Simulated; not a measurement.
Run report: Ti5Si3, geometry relaxation (part 2 of 2)

Ti5Si3 (16 atoms in the cell); DFT PBE, scalar-relativistic, plane waves, PAW, no spin polarisation; cutoff 420 eV, 3×3×4 k-mesh, Gaussian smearing of 0.1 eV. The structure derives from an entry of the Crystallography Open Database. It belongs to a series of runs on one base structure; here: structure reported for this formula (P6_3/mcm, No. 193).

Geometry of the input (Å; fractional positions):
```
7.4650  0.0000  0.0000
-3.7325  6.4649  0.0000
0.0000  0.0000  5.1620
Ti 0.3333  0.6667  0.0000
Ti 0.6667  0.3333  0.5000
Ti 0.6667  0.3333  0.0000
Ti 0.3333  0.6667  0.5000
Ti 0.2300  0.0000  0.2500
Ti 0.2300  0.2300  0.7500
Ti -0.0000  0.2300  0.2500
Ti 0.7700  0.0000  0.7500
Ti 0.7700  0.7700  0.2500
Ti 0.0000  0.7700  0.7500
Si 0.6000  0.0000  0.2500
Si 0.6000  0.6000  0.7500
Si -0.0000  0.6000  0.2500
Si 0.4000  0.0000  0.7500
Si 0.4000  0.4000  0.2500
Si -0.0000  0.4000  0.7500
```

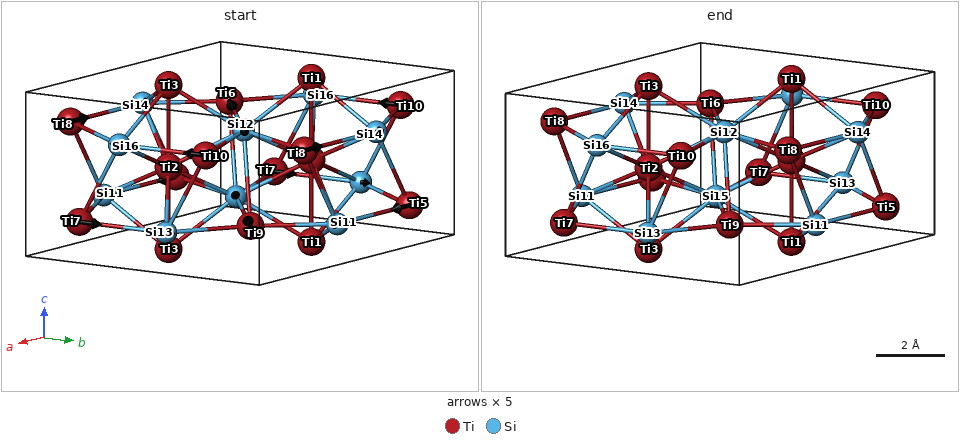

Before (left) and after (right) the relaxation, at one scale (ball-and-stick view of the cell of the calculation, seen at an oblique angle). The black arrows give the displacements (without the part carried along by the change of the cell), magnified 5 times. Over 4 geometry steps the energy falls by 0.571 eV per cell of the calculation. The largest force component goes from 1.2 to 0.0055 eV/Å. The pressure goes from −1.48 to 0.09 GPa. The largest moves relative to the cell, 0.15 Å, are those of Ti5, Ti6, Ti7, Ti8, Ti9 and Ti10. Largest moves by element: Ti 0.15 Å, Si 0.06 Å. Cell: a = b 7.465 → 7.470 Å (+0.1 %), c 5.162 → 5.128 Å (−0.7 %). Volume −0.5 %. Among the contacts that change: Ti10–Si13 2.876 → 2.774 Å, Ti10–Si16 2.762 → 2.678 Å, Ti10–Si12 2.596 → 2.566 Å, Ti1–Ti4 2.581 → 2.564 Å. Among the angles that change: Si13–Ti5–Si15 170.1° → 161.9°, Si14–Ti5–Si14 127.6° → 135.1°, Si11–Ti5–Si13 94.9° → 99.0°. The space group stays P6_3/mcm (No. 193). A last SCF at the same geometry on a re-selected plane-wave basis shifts the energy by +0.2 meV per cell of the calculation. (Atoms are counted from 1 in the order of the input.)

```
basis re-selected at this cell: Δ(F+E_penalty+E_count) = +1.641e-4 eV, ΔP = +0.000 GPa vs the last step (what re-selecting the basis moved, of the pressure what is left beyond the Pulay correction that the steps carried, after the strain that the cell walked since its last selection, with what the two solves' SCF thresholds leave and, on support functions, any second-order correction that the steps lacked; it is no measure of the basis error at this ecutwfc). This SCF's stress stands 1.14e-1 GPa from its target on what of the cell is left free (relax.cell.stress_tol is 4.00e-1 GPa) and its largest allowed force component is 5.53e-3 eV/Å (relax.f_tol is 4.00e-2 eV/Å): within both
SCF converged after 7 iterations
Free energy (F): -28823.901682 eV
Harris-Foulkes:  -28823.901682 eV  (|F-HF|=0.00e0)
Internal energy: -28823.834192 eV  (E = F + TS)
E sigma→0 (E₀):  -28823.867937 eV
Entropy (-TS):   -0.067490 eV (-4.218 meV/atom)
Fermi energy:    12.761002 eV
--- Per-component energies (eV) ---
  E_band       = -1465.221049
  E_kinetic    = 2982.986804
  E_local      = -9119.359021  (includes V_loc(G=0)·N_el)
  E_nonlocal   = 232.252537
  E_hartree    = 3839.584366
  E_xc         = -1319.178206
  E_vxc        = -1518.041791  (∫ρ·V_xc dr)
  E_paw        = -13552.174126  (= ΣΔE_a)
  E_vpaw       = -1722.229601  (= ΣTr[D̂ρ^β])
  E_aug_tail   = 0.001254  (compensation charges beyond the density's cutoff)
  E_ewald      = -11887.947800
  E_smearing   = -0.067490  (= −TS)
  E_closure    = 0.000000  (closes the sum)
  Σ components = -28823.901682   (vs F -28823.901682, Δ=0.00e0)
--- Forces (eV/Å), atoms counted from 1 ---
  atom   1  Ti    -0.00000000     0.00000000     0.00000000
  atom   2  Ti     0.00000000     0.00000000     0.00000000
  atom   3  Ti     0.00000000     0.00000000     0.00000000
  atom   4  Ti    -0.00000000     0.00000000     0.00000000
  atom   5  Ti     0.00203776     0.00000000     0.00000000
  atom   6  Ti     0.00101888     0.00176475     0.00000000
  atom   7  Ti    -0.00101888     0.00176475     0.00000000
  atom   8  Ti    -0.00203776     0.00000000     0.00000000
  atom   9  Ti    -0.00101888    -0.00176475     0.00000000
  atom  10  Ti     0.00101888    -0.00176475     0.00000000
  atom  11  Si    -0.00552915     0.00000000     0.00000000
  atom  12  Si    -0.00276457    -0.00478838     0.00000000
  atom  13  Si     0.00276457    -0.00478838     0.00000000
  atom  14  Si     0.00552915     0.00000000     0.00000000
  atom  15  Si     0.00276457     0.00478838     0.00000000
  atom  16  Si    -0.00276457     0.00478838     0.00000000
  max |Σ_I F_I| component: 1.91e-17 eV/Å
--- Stress (GPa, compression-positive) ---
        0.074502       0.000000       0.000000
        0.000000       0.074502       0.000000
        0.000000       0.000000       0.114197
  P = ⅓ Tr σ = 0.0877 GPa (0.877 kbar)
--- Band table (eV; the first three rows and the last of 9) ---
  k-point 0: bands = ["-44.0614", "-44.0450", "-44.0450", "-44.0321", "-44.0310", "-44.0310", "-43.5195", "-43.5191", "-43.3554", "-43.3551", "-20.4341", "-20.4268", "-20.4026", "-20.3786", "-20.3786", "-20.3503", "-20.3503", "-20.3456", "-20.3456", "-20.2866", "-20.2866", "-20.2752", "-20.2582", "-20.2582", "-20.2422", "-20.2369", "-20.2248", "-20.2248", "-20.2090", "-20.1140", "-19.8391", "-19.8391", "-19.8384", "-19.8384", "-19.7157", "-19.7157", "-19.7128", "-19.7128", "-19.1710", "-19.1709", "2.5658", "4.4141", "4.4141", "5.6704", "5.6704", "6.2253", "7.6959", "8.3198", "9.1031", "9.1462", "9.1462", "9.5950", "9.5950", "9.6120", "9.6120", "10.3636", "10.3636", "11.2424", "11.2424", "11.3100", "11.3100", "11.3735", "11.4223", "11.5187", "11.5898", "11.5898", "11.7374", "11.8220", "11.8625", "12.2080", "12.2080", "12.3640", "13.0139", "13.0139", "13.2912", "13.2912", "13.3345", "13.4531", "13.7614", "13.7614", "14.0221", "14.5175", "14.5175", "14.6089", "14.6089", "14.9367", "14.9367", "15.0170"]
  k-point 1: bands = ["-44.0571", "-44.0430", "-44.0430", "-44.0364", "-44.0331", "-44.0331", "-43.4958", "-43.4955", "-43.3797", "-43.3796", "-20.4304", "-20.4255", "-20.3952", "-20.3952", "-20.3738", "-20.3623", "-20.3623", "-20.3301", "-20.3301", "-20.3097", "-20.3097", "-20.2659", "-20.2372", "-20.2372", "-20.2267", "-20.2078", "-20.2050", "-20.2050", "-20.0722", "-20.0444", "-19.8221", "-19.8221", "-19.8220", "-19.8220", "-19.7350", "-19.7350", "-19.7323", "-19.7323", "-19.3328", "-19.3321", "2.9133", "4.6377", "4.6377", "5.2510", "5.6253", "5.6253", "8.0652", "8.3695", "8.3695", "9.1923", "9.2736", "9.2736", "9.4228", "10.3374", "10.4710", "10.4710", "10.5458", "10.5458", "11.1987", "11.1987", "11.2593", "11.2593", "11.2876", "11.3810", "11.6295", "11.6982", "11.6982", "11.9910", "12.1237", "12.1237", "12.6946", "12.7182", "12.8956", "13.1383", "13.1383", "13.2801", "13.2801", "13.4171", "13.8810", "13.8810", "14.4013", "14.4013", "14.4830", "14.4830", "14.5063", "14.7553", "14.7667", "14.7667"]
  k-point 2: bands = ["-44.0467", "-44.0467", "-44.0380", "-44.0380", "-44.0380", "-44.0380", "-43.4381", "-43.4381", "-43.4380", "-43.4380", "-20.4246", "-20.4246", "-20.3911", "-20.3911", "-20.3911", "-20.3911", "-20.3214", "-20.3214", "-20.3214", "-20.3214", "-20.3212", "-20.3212", "-20.2051", "-20.2051", "-20.2051", "-20.2051", "-20.2044", "-20.2044", "-19.7830", "-19.7830", "-19.7830", "-19.7830", "-19.7755", "-19.7755", "-19.7755", "-19.7755", "-19.7121", "-19.7121", "-19.7080", "-19.7080", "3.8840", "3.8840", "5.1943", "5.1943", "5.1943", "5.1943", "8.4953", "8.4953", "8.4953", "8.4953", "9.0383", "9.0383", "10.0821", "10.0821", "10.6800", "10.6800", "10.6800", "10.6800", "10.7568", "10.7568", "11.3920", "11.3920", "11.3920", "11.3920", "11.8500", "11.8500", "11.9171", "11.9171", "11.9171", "11.9171", "13.1868", "13.1868", "13.1928", "13.1928", "13.1928", "13.1928", "13.2807", "13.2807", "14.2854", "14.2854", "14.2854", "14.2854", "14.5105", "14.5105", "14.5105", "14.5105", "14.6530", "14.6530"]
  k-point 8: bands = ["-44.0463", "-44.0463", "-44.0382", "-44.0382", "-44.0382", "-44.0382", "-43.4380", "-43.4380", "-43.4380", "-43.4380", "-20.4267", "-20.4267", "-20.3799", "-20.3799", "-20.3799", "-20.3799", "-20.3272", "-20.3272", "-20.3250", "-20.3250", "-20.3250", "-20.3250", "-20.2106", "-20.2106", "-20.2077", "-20.2077", "-20.2077", "-20.2077", "-19.7823", "-19.7823", "-19.7785", "-19.7785", "-19.7785", "-19.7785", "-19.7742", "-19.7742", "-19.7097", "-19.7097", "-19.7097", "-19.7097", "4.5656", "4.5656", "4.5656", "4.5656", "4.8717", "4.8717", "8.3580", "8.3580", "8.8960", "8.8960", "8.8960", "8.8960", "10.4163", "10.4163", "10.4163", "10.4163", "10.5779", "10.5779", "11.2791", "11.2791", "11.2791", "11.2791", "11.5902", "11.5902", "12.0151", "12.0151", "12.2818", "12.2818", "12.2818", "12.2818", "12.6664", "12.6664", "13.1858", "13.1858", "13.1858", "13.1858", "13.4363", "13.4363", "13.9819", "13.9819", "14.0750", "14.0750", "14.1260", "14.1260", "14.1260", "14.1260", "14.3793", "14.3793"]
--- Relaxed structure (5 steps of the walk, 5 accepted, 1 SCFs on fresh bases) ---
  F+E_penalty+E_count = -28823.90168159 eV   max|allowed force component| = 5.529e-3 eV/Å   (the final SCF, on the basis selected at the relaxed cell)
  cell:  # Å, volume = 247.8030 Å³
    - [7.469827025394321, 0.0, 0.0]
    - [-3.7349135126971604, 6.469059965867029, 0.0]
    - [0.0, 0.0, 5.128080103465524]
  atoms:
    - { symbol: Ti, position: [0.3333333333333333, 0.6666666666666667, 1.1503843462212273e-34] }
    - { symbol: Ti, position: [0.6666666666666667, 0.3333333333333333, 0.49999999999999994] }
    - { symbol: Ti, position: [0.6666666666666667, 0.3333333333333333, 1.6478478472898662e-34] }
    - { symbol: Ti, position: [0.3333333333333333, 0.6666666666666667, 0.49999999999999994] }
    - { symbol: Ti, position: [0.2498098093165801, 1.8447711811068896e-19, 0.24999999999999997] }
    - { symbol: Ti, position: [0.2498098093165801, 0.24980980931658006, 0.75] }
    - { symbol: Ti, position: [-1.3877787807814457e-17, 0.24980980931658006, 0.24999999999999997] }
    - { symbol: Ti, position: [0.7501901906834199, 1.8447711811068896e-19, 0.75] }
    - { symbol: Ti, position: [0.7501901906834199, 0.75019019068342, 0.24999999999999997] }
    - { symbol: Ti, position: [5.551115123125783e-17, 0.75019019068342, 0.75] }
    - { symbol: Si, position: [0.6083394047265952, 1.8447711811068896e-19, 0.24999999999999997] }
    - { symbol: Si, position: [0.6083394047265952, 0.6083394047265952, 0.75] }
    - { symbol: Si, position: [0.0, 0.6083394047265952, 0.24999999999999997] }
    - { symbol: Si, position: [0.39166059527340485, 1.8447711811068896e-19, 0.75] }
    - { symbol: Si, position: [0.3916605952734048, 0.39166059527340474, 0.24999999999999997] }
    - { symbol: Si, position: [-5.551115123125783e-17, 0.39166059527340474, 0.75] }
```

**Trajectory as extended XYZ (Å, eV, eV/Å), 6 frames, from step=1 to step=6**
```
16
Lattice="7.4650 0.0000 0.0000 -3.7325 6.4649 0.0000 0.0000 0.0000 5.1620" Properties=species:S:1:pos:R:3:forces:R:3 step=1 energy=-28823.33116 pressure_GPa=-1.48
Ti    0.0000    4.3099    0.0000    0.0000   0.0000   0.0000
Ti    3.7325    2.1550    2.5810    0.0000   0.0000   0.0000
Ti    3.7325    2.1550    0.0000    0.0000   0.0000   0.0000
Ti    0.0000    4.3099    2.5810    0.0000   0.0000   0.0000
Ti    1.7169    0.0000    1.2905    1.1624   0.0000   0.0000
Ti    0.8585    1.4869    3.8715    0.5812   1.0066   0.0000
Ti   -0.8585    1.4869    1.2905   -0.5812   1.0066   0.0000
Ti    5.7481    0.0000    3.8715   -1.1624   0.0000   0.0000
Ti    2.8740    4.9780    1.2905   -0.5812  -1.0066   0.0000
Ti   -2.8740    4.9780    3.8715    0.5812  -1.0066   0.0000
Si    4.4790    0.0000    1.2905    0.1908   0.0000   0.0000
Si    2.2395    3.8789    3.8715    0.0954   0.1653   0.0000
Si   -2.2395    3.8789    1.2905   -0.0954   0.1653   0.0000
Si    2.9860    0.0000    3.8715   -0.1908   0.0000   0.0000
Si    1.4930    2.5860    1.2905   -0.0954  -0.1653   0.0000
Si   -1.4930    2.5860    3.8715    0.0954  -0.1653   0.0000
16
Lattice="7.4866 0.0000 0.0000 -3.7433 6.4836 0.0000 0.0000 0.0000 5.0846" Properties=species:S:1:pos:R:3:forces:R:3 step=2 energy=-28823.77878 pressure_GPa=1.24
Ti    0.0000    4.3224    0.0000    0.0000   0.0000   0.0000
Ti    3.7433    2.1612    2.5423    0.0000   0.0000   0.0000
Ti    3.7433    2.1612    0.0000    0.0000   0.0000   0.0000
Ti    0.0000    4.3224    2.5423    0.0000   0.0000   0.0000
Ti    1.9176    0.0000    1.2712   -0.5402   0.0000   0.0000
Ti    0.9588    1.6607    3.8135   -0.2701  -0.4678   0.0000
Ti   -0.9588    1.6607    1.2712    0.2701  -0.4678   0.0000
Ti    5.5690    0.0000    3.8135    0.5402   0.0000   0.0000
Ti    2.7845    4.8229    1.2712    0.2701   0.4678   0.0000
Ti   -2.7845    4.8229    3.8135   -0.2701   0.4678   0.0000
Si    4.5315    0.0000    1.2712    0.4055   0.0000   0.0000
Si    2.2658    3.9244    3.8135    0.2028   0.3512   0.0000
Si   -2.2658    3.9244    1.2712   -0.2028   0.3512   0.0000
Si    2.9551    0.0000    3.8135   -0.4055   0.0000   0.0000
Si    1.4775    2.5592    1.2712   -0.2028  -0.3512   0.0000
Si   -1.4775    2.5592    3.8135    0.2028  -0.3512   0.0000
16
Lattice="7.4783 0.0000 0.0000 -3.7391 6.4764 0.0000 0.0000 0.0000 5.1301" Properties=species:S:1:pos:R:3:forces:R:3 step=3 energy=-28823.89414 pressure_GPa=-0.37
Ti    0.0000    4.3176    0.0000    0.0000   0.0000   0.0000
Ti    3.7391    2.1588    2.5651    0.0000   0.0000   0.0000
Ti    3.7391    2.1588    0.0000    0.0000   0.0000   0.0000
Ti    0.0000    4.3176    2.5651    0.0000   0.0000   0.0000
Ti    1.8654    0.0000    1.2825   -0.0203   0.0000   0.0000
Ti    0.9327    1.6155    3.8476   -0.0101  -0.0175   0.0000
Ti   -0.9327    1.6155    1.2825    0.0101  -0.0175   0.0000
Ti    5.6128    0.0000    3.8476    0.0203   0.0000   0.0000
Ti    2.8064    4.8609    1.2825    0.0101   0.0175   0.0000
Ti   -2.8064    4.8609    3.8476   -0.0101   0.0175   0.0000
Si    4.5332    0.0000    1.2825    0.1510   0.0000   0.0000
Si    2.2666    3.9259    3.8476    0.0755   0.1308   0.0000
Si   -2.2666    3.9259    1.2825   -0.0755   0.1308   0.0000
Si    2.9450    0.0000    3.8476   -0.1510   0.0000   0.0000
Si    1.4725    2.5505    1.2825   -0.0755  -0.1308   0.0000
Si   -1.4725    2.5505    3.8476    0.0755  -0.1308   0.0000
16
Lattice="7.4716 0.0000 0.0000 -3.7358 6.4706 0.0000 0.0000 0.0000 5.1300" Properties=species:S:1:pos:R:3:forces:R:3 step=4 energy=-28823.90024 pressure_GPa=-0.09
Ti    0.0000    4.3137    0.0000    0.0000   0.0000   0.0000
Ti    3.7358    2.1569    2.5650    0.0000   0.0000   0.0000
Ti    3.7358    2.1569    0.0000    0.0000   0.0000   0.0000
Ti    0.0000    4.3137    2.5650    0.0000   0.0000   0.0000
Ti    1.8634    0.0000    1.2825    0.0055   0.0000   0.0000
Ti    0.9317    1.6138    3.8475    0.0027   0.0047   0.0000
Ti   -0.9317    1.6138    1.2825   -0.0027   0.0047   0.0000
Ti    5.6082    0.0000    3.8475   -0.0055   0.0000   0.0000
Ti    2.8041    4.8568    1.2825   -0.0027  -0.0047   0.0000
Ti   -2.8041    4.8568    3.8475    0.0027  -0.0047   0.0000
Si    4.5372    0.0000    1.2825    0.0676   0.0000   0.0000
Si    2.2686    3.9293    3.8475    0.0338   0.0586   0.0000
Si   -2.2686    3.9293    1.2825   -0.0338   0.0586   0.0000
Si    2.9344    0.0000    3.8475   -0.0676   0.0000   0.0000
Si    1.4672    2.5413    1.2825   -0.0338  -0.0586   0.0000
Si   -1.4672    2.5413    3.8475    0.0338  -0.0586   0.0000
16
Lattice="7.4698 0.0000 0.0000 -3.7349 6.4691 0.0000 0.0000 0.0000 5.1281" Properties=species:S:1:pos:R:3:forces:R:3 step=5 energy=-28823.90185 pressure_GPa=0.09
Ti    0.0000    4.3127    0.0000    0.0000   0.0000   0.0000
Ti    3.7349    2.1564    2.5640    0.0000   0.0000   0.0000
Ti    3.7349    2.1564    0.0000    0.0000   0.0000   0.0000
Ti    0.0000    4.3127    2.5640    0.0000   0.0000   0.0000
Ti    1.8660    0.0000    1.2820    0.0021   0.0000   0.0000
Ti    0.9330    1.6160    3.8461    0.0010   0.0018   0.0000
Ti   -0.9330    1.6160    1.2820   -0.0010   0.0018   0.0000
Ti    5.6038    0.0000    3.8461   -0.0021   0.0000   0.0000
Ti    2.8019    4.8530    1.2820   -0.0010  -0.0018   0.0000
Ti   -2.8019    4.8530    3.8461    0.0010  -0.0018   0.0000
Si    4.5442    0.0000    1.2820   -0.0056   0.0000   0.0000
Si    2.2721    3.9354    3.8461   -0.0028  -0.0048   0.0000
Si   -2.2721    3.9354    1.2820    0.0028  -0.0048   0.0000
Si    2.9256    0.0000    3.8461    0.0056   0.0000   0.0000
Si    1.4628    2.5337    1.2820    0.0028   0.0048   0.0000
Si   -1.4628    2.5337    3.8461   -0.0028   0.0048   0.0000
16
Lattice="7.4698 0.0000 0.0000 -3.7349 6.4691 0.0000 0.0000 0.0000 5.1281" Properties=species:S:1:pos:R:3:forces:R:3 step=6 energy=-28823.90168 pressure_GPa=0.09
Ti    0.0000    4.3127    0.0000    0.0000   0.0000   0.0000
Ti    3.7349    2.1564    2.5640    0.0000   0.0000   0.0000
Ti    3.7349    2.1564    0.0000    0.0000   0.0000   0.0000
Ti    0.0000    4.3127    2.5640    0.0000   0.0000   0.0000
Ti    1.8660    0.0000    1.2820    0.0020   0.0000   0.0000
Ti    0.9330    1.6160    3.8461    0.0010   0.0018   0.0000
Ti   -0.9330    1.6160    1.2820   -0.0010   0.0018   0.0000
Ti    5.6038    0.0000    3.8461   -0.0020   0.0000   0.0000
Ti    2.8019    4.8530    1.2820   -0.0010  -0.0018   0.0000
Ti   -2.8019    4.8530    3.8461    0.0010  -0.0018   0.0000
Si    4.5442    0.0000    1.2820   -0.0055   0.0000   0.0000
Si    2.2721    3.9354    3.8461   -0.0028  -0.0048   0.0000
Si   -2.2721    3.9354    1.2820    0.0028  -0.0048   0.0000
Si    2.9256    0.0000    3.8461    0.0055   0.0000   0.0000
Si    1.4628    2.5337    1.2820    0.0028   0.0048   0.0000
Si   -1.4628    2.5337    3.8461   -0.0028   0.0048   0.0000
```

**Key numbers**

```tsv
quantity	value
outcome	converged
space group (tolerance 0.01 Å)	P6₃/mcm (193)
electrons treated	144
free energy	−28823.9017 eV
Fermi energy	12.761 eV
gap on the k-point mesh	none (metallic)
pressure	0.09 GPa
final volume	247.80 Å³
largest force (length of the vector) at the end	0.006 eV/Å
final cell	a = 7.470 Å, b = 7.470 Å, c = 5.128 Å, α = 90.00°, β = 90.00°, γ = 120.00°
wall time	2.2 min
peak memory	0.59 GiB
```

Hardware: one thread of Arm Neoverse V1. The host was shared, and the program was a development build.
